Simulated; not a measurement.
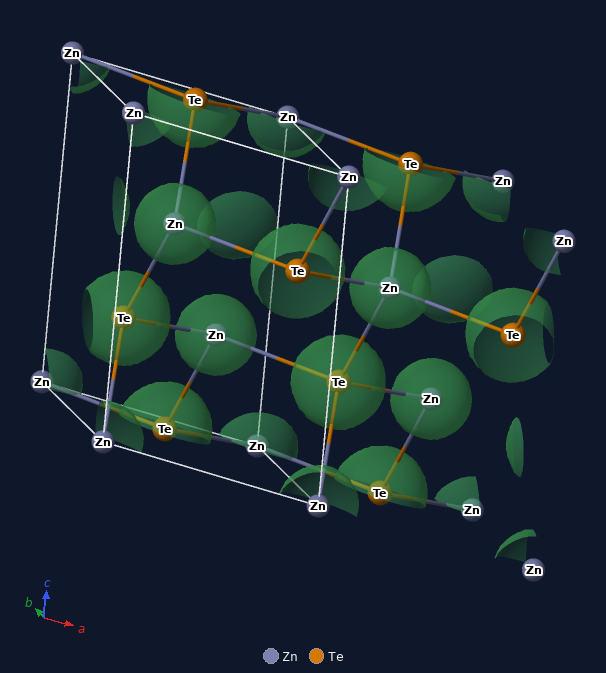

Figure 1: ZnTe. Isosurface of the valence electron density at 0.8 e/Å³ (green), seen slightly off an axis. Sticks mark near contacts.

Space group F-43m.

Method: DFT PBE, scalar-relativistic, plane waves, PAW.

Core electrons are frozen (PAW), and the valence fields are smoothed inside the atomic spheres.

> How is the density connected at this value?

At this value the density breaks into separate islands; it holds about 70 % of the electrons treated as valence. It bridges none of the near contacts. It is pinched off along the shortest Zn–Te (2.68 Å) contacts. On the grid the lowest density along these lines, outside the cores, is 0.35 e/Å³ (Zn–Te, 2.68 Å).

The PBE cell relaxation behind this (6 atoms in its input) took 71 s (wall time) on one thread of Arm Neoverse V2, with a peak memory of 0.58 GiB. The host was shared with other jobs. The program was a development build.
